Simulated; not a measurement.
# What a change does: single-point calculation on WN2

System: WN2 (P6₃/mmc, 6 atoms in the cell).
Method of run A: DFT, PBE, plane waves, PAW, Ueff = 2 eV on W d, no spin polarisation.

The structure derives from a Materials Project entry. Text and figures count atoms from 1; the logs count them from 0 in places.

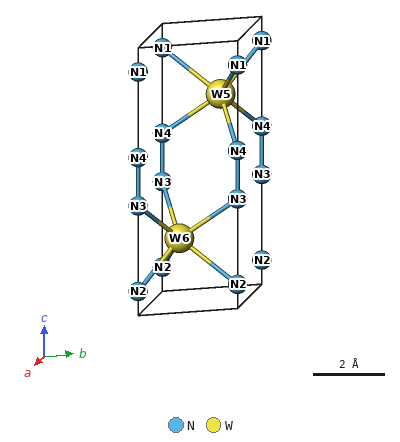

The structure (ball-and-stick view of the cell of the calculation, seen slightly off an axis; atoms are numbered from 1 in the order of the input). An atom can appear more than once, as a periodic image.

## The input, run A
```yaml
crystal:
  lattice:
    - [2.920154732031, 0.0, 0.0]
    - [-1.460077366015, 2.52892818092, 0.0]
    - [0.0, 0.0, 7.774174135429]
  atoms:
    - { symbol: "N", position: [5.566283548574e-33, 1.089826030962e-32, 0.9097871665627] }
    - { symbol: "N", position: [-5.164701488325e-33, -1.091516994547e-32, 0.09021283343732] }
    - { symbol: "N", position: [-4.81324130703e-33, -1.091516994547e-32, 0.4097871665627] }
    - { symbol: "N", position: [5.417738997559e-33, 1.130409157018e-32, 0.5902128334373] }
    - { symbol: W, position: [0.3333333333333, 0.6666666666667, 0.75] }
    - { symbol: W, position: [0.6666666666667, 0.3333333333333, 0.25] }
basis:
  ecutwfc: 420
  ecutrho_ratio: 4
kpoints:
  mp_grid: { grid: [10, 10, 4] }
hamiltonian:
  xc: pbe
  hubbard: { sites: [{ species: W, l: d, u_eff: 2.0 }], double_counting: fll }
scf:
  occupations: { method: gaussian, width: 0.05 }
output:
  forces: true
  stress: true
```

Launched with:
```bash
dft run input.yaml --threads 4 --pin off --max-ram 8192MiB --backend cpu --events-out ev --progress --plain --runs-dir out
```

Hardware: 4 threads of Arm Neoverse V1, 24 GiB of memory available, shared host.

## Output, shortened to warnings, some set-up lines, iterations and results (run A)
```
Basis set: ecut = 420 eV, 1117 PW (Γ), exchange–correlation on 40×40×108 points (8 copies of the dense FFT grid, shifted against one another)
Symmetry: 24 space group operations
k-points: 42 of 400
Initial density: superposition of atomic densities (chi_scale 0.1, normalization cell, long waves of neutral atoms under a Hubbard term (reshape's long-wave potential 0.00 eV rms, cloud 2.33 Å wide))
[...]
SCF iter   1: F=—  HF=-22303.664949 eV  |F-HF|=—  |Δ(HF+E_count)|=         —  Δρ=1.09e-1  dr2=5.24e0  ethr=3.10e-3  ⟨swp⟩=6.0  Hψ=5546  notcnv=0
SCF iter   2: F=—  HF=-22302.543484 eV  |F-HF|=—  |Δ(HF+E_count)|=    1.12e0  Δρ=4.56e-2  dr2=1.05e0  ethr=3.10e-3  ⟨swp⟩=2.2  Hψ=2407  notcnv=0  defer=66
SCF iter   3: F=—  HF=-22302.412581 eV  |F-HF|=—  |Δ(HF+E_count)|=   1.31e-1  Δρ=2.24e-2  dr2=2.48e-1  ethr=2.19e-3  ⟨swp⟩=2.2  Hψ=1837  notcnv=0  defer=67
SCF iter   4: F=—  HF=-22302.388499 eV  |F-HF|=—  |Δ(HF+E_count)|=   2.41e-2  Δρ=4.05e-3  dr2=7.89e-3  ethr=5.18e-4  ⟨swp⟩=2.0  Hψ=1966  notcnv=0  defer=67
SCF iter   5: F=—  HF=-22302.392149 eV  |F-HF|=—  |Δ(HF+E_count)|=   3.65e-3  Δρ=6.98e-4  dr2=2.64e-4  ethr=1.64e-5  ⟨swp⟩=2.0  Hψ=1958  notcnv=0  defer=67
SCF iter   6: F=—  HF=-22302.392340 eV  |F-HF|=—  |Δ(HF+E_count)|=   1.91e-4  Δρ=1.66e-4  dr2=1.11e-5  ethr=5.49e-7  ⟨swp⟩=2.0  Hψ=1829  notcnv=0  defer=67
SCF iter   7: F=—  HF=-22302.392346 eV  |F-HF|=—  |Δ(HF+E_count)|=   6.74e-6  Δρ=2.50e-5  dr2=3.07e-7  ethr=2.31e-8  ⟨swp⟩=2.0  Hψ=1903  notcnv=0  defer=67
SCF iter   8: F=-22302.392347 eV  HF=-22302.392347 eV  |F-HF|=2.91e-9  |Δ(HF+E_count)|=   2.44e-7  Δρ=2.79e-6  dr2=3.22e-9  ethr=2.08e-10  ⟨swp⟩=5.0  Hψ=4572  notcnv=0
SCF 1 converged in 8 iterations: F = -22302.392347 eV  dr2 = 3.22e-9
SCF converged after 8 iterations
Free energy (F): -22302.392347 eV
Harris-Foulkes:  -22302.392347 eV  (|F-HF|=2.91e-9)
Internal energy: -22302.392347 eV  (E = F + TS)
E sigma→0 (E₀):  -22302.392347 eV
Fermi energy:    18.102501 eV
--- Per-component energies (eV) ---
  E_band       = -173.380718
  E_kinetic    = 1431.845587
  E_local      = -2117.760347  (includes V_loc(G=0)·N_el)
  E_nonlocal   = 180.209015
  E_hartree    = 721.047651
  E_xc         = -774.840393
  E_vxc        = -784.065721  (∫ρ·V_xc dr)
  E_hubbard    = 4.811147  (on-site DFT+U / exact-exchange correction)
  E_vhub       = 0.488163  (the Hubbard potential's part of the band-sum identity)
  E_paw        = -17633.766570  (= ΣΔE_a)
  E_vpaw       = -326.194064  (= ΣTr[D̂ρ^β])
  E_aug_tail   = 0.000304  (compensation charges beyond the density's cutoff)
  E_ewald      = -4113.938741
  E_smearing   = -0.000000  (= −TS)
  E_closure    = 0.000000  (closes the sum)
  Σ components = -22302.392347   (vs F -22302.392347, Δ=0.00e0)
--- Forces (eV/Å), atoms counted from 1 ---
  atom   1  N      0.00000000     0.00000000     0.00126776
  atom   2  N     -0.00000000    -0.00000000    -0.00126776
  atom   3  N     -0.00000000    -0.00000000     0.00126776
  atom   4  N      0.00000000     0.00000000    -0.00126776
  atom   5  W      0.00000000     0.00000000     0.00000000
  atom   6  W     -0.00000000    -0.00000000     0.00000000
  max |Σ_I F_I| component: 6.48e-17 eV/Å
--- Stress (GPa, compression-positive) ---
        3.891857      -0.000000       0.000000
       -0.000000       3.891857       0.000000
        0.000000       0.000000       2.807720
  P = ⅓ Tr σ = 3.5305 GPa (35.305 kbar)
Occupation matrices written to [file]
```

The input of run B differs as follows (lines with − go, lines with + come):
```diff
-  ecutwfc: 420
+  ecutwfc: "36.7 Ry"
-  hubbard: { sites: [{ species: W, l: d, u_eff: 2.0 }], double_counting: fll }
+  write_density: true
+  write_potential: true
+  elf: true
+  volumetric_format: npy
```

Predict how the results change.

The total energies belong to different models, so their difference says nothing on which is more stable or more accurate. The pressure goes from 3.53 to 3.10 GPa. The SCF takes 6 iterations against 8. The plane waves at Γ go from 1117 to 1457. The two runs start from different initial densities, which also moves the count.

## Output, shortened to warnings, some set-up lines, iterations and results (run B)
```
Basis set: ecut = 499.3289376138798 eV, 1457 PW (Γ), exchange–correlation on 48×48×120 points (8 copies of the dense FFT grid, shifted against one another)
Symmetry: 24 space group operations
k-points: 42 of 400
Initial density: superposition of atomic densities (neutral atoms: chi_scale 0, normalization atom), corrected by the library's trained network
[...]
SCF iter   1: F=—  HF=-22307.247750 eV  |F-HF|=—  |Δ(HF+E_count)|=         —  Δρ=1.25e-2  dr2=6.29e-2  ethr=1.77e-3  ⟨swp⟩=6.0  Hψ=5556  notcnv=0
SCF iter   2: F=—  HF=-22307.244630 eV  |F-HF|=—  |Δ(HF+E_count)|=   3.12e-3  Δρ=6.65e-3  dr2=1.84e-2  ethr=1.31e-4  ⟨swp⟩=1.2  Hψ=1607  notcnv=0  defer=2
SCF iter   3: F=—  HF=-22307.243382 eV  |F-HF|=—  |Δ(HF+E_count)|=   1.25e-3  Δρ=8.38e-4  dr2=4.11e-4  ethr=3.84e-5  ⟨swp⟩=2.0  Hψ=1580  notcnv=0  defer=2
SCF iter   4: F=—  HF=-22307.243446 eV  |F-HF|=—  |Δ(HF+E_count)|=   6.40e-5  Δρ=2.32e-4  dr2=2.83e-5  ethr=8.56e-7  ⟨swp⟩=2.1  Hψ=1819  notcnv=0  defer=2
SCF iter   5: F=—  HF=-22307.243449 eV  |F-HF|=—  |Δ(HF+E_count)|=   2.85e-6  Δρ=4.42e-5  dr2=8.40e-7  ethr=5.89e-8  ⟨swp⟩=2.0  Hψ=1864  notcnv=0  defer=2
SCF iter   6: F=-22307.243450 eV  HF=-22307.243450 eV  |F-HF|=1.63e-8  |Δ(HF+E_count)|=   1.04e-6  Δρ=6.47e-6  dr2=1.66e-8  ethr=2.08e-10  ⟨swp⟩=14.8  Hψ=9998  notcnv=0
SCF 1 converged in 6 iterations: F = -22307.243450 eV  dr2 = 1.66e-8
SCF converged after 6 iterations
Free energy (F): -22307.243450 eV
Harris-Foulkes:  -22307.243450 eV  (|F-HF|=1.63e-8)
Internal energy: -22307.243450 eV  (E = F + TS)
E sigma→0 (E₀):  -22307.243450 eV
Fermi energy:    18.141427 eV
--- Per-component energies (eV) ---
  E_band       = -173.446661
  E_kinetic    = 1431.471083
  E_local      = -2118.277762  (includes V_loc(G=0)·N_el)
  E_nonlocal   = 180.605596
  E_hartree    = 721.495260
  E_xc         = -774.714786
  E_vxc        = -783.908743  (∫ρ·V_xc dr)
  E_paw        = -17633.884100  (= ΣΔE_a)
  E_vpaw       = -326.324651  (= ΣTr[D̂ρ^β])
  E_aug_tail   = -0.000001  (compensation charges beyond the density's cutoff)
  E_ewald      = -4113.938741
  E_smearing   = -0.000000  (= −TS)
  E_closure    = 0.000000  (closes the sum)
  Σ components = -22307.243450   (vs F -22307.243450, Δ=0.00e0)
--- Forces (eV/Å), atoms counted from 1 ---
  atom   1  N      0.00000000     0.00000000    -0.00312165
  atom   2  N     -0.00000000    -0.00000000     0.00312165
  atom   3  N     -0.00000000    -0.00000000    -0.00312165
  atom   4  N      0.00000000     0.00000000     0.00312165
  atom   5  W      0.00000000     0.00000000     0.00000000
  atom   6  W     -0.00000000    -0.00000000     0.00000000
  max |Σ_I F_I| component: 1.11e-16 eV/Å
--- Stress (GPa, compression-positive) ---
        3.153893      -0.000000       0.000000
       -0.000000       3.153893       0.000000
        0.000000       0.000000       2.982713
  P = ⅓ Tr σ = 3.0968 GPa (30.968 kbar)
```

## The two runs side by side

| quantity | run A | run B |
| --- | --- | --- |
| outcome | converged | converged |
| free energy per atom (eV) | −3717.0654 | −3717.8739 |
| pressure (GPa) | 3.53 | 3.10 |
| largest force (eV/Å) | 0.001 | 0.003 |
| SCF iterations | 8 | 6 |
| irreducible k-points | 42 | 42 |
| plane waves at Γ | 1117 | 1457 |
| gap on the mesh (eV) | – | 1.55 |
| wall time (shared host) | 1.9 s | 1.7 s |

For both runs: Spin–orbit coupling is left out, which matters for W.
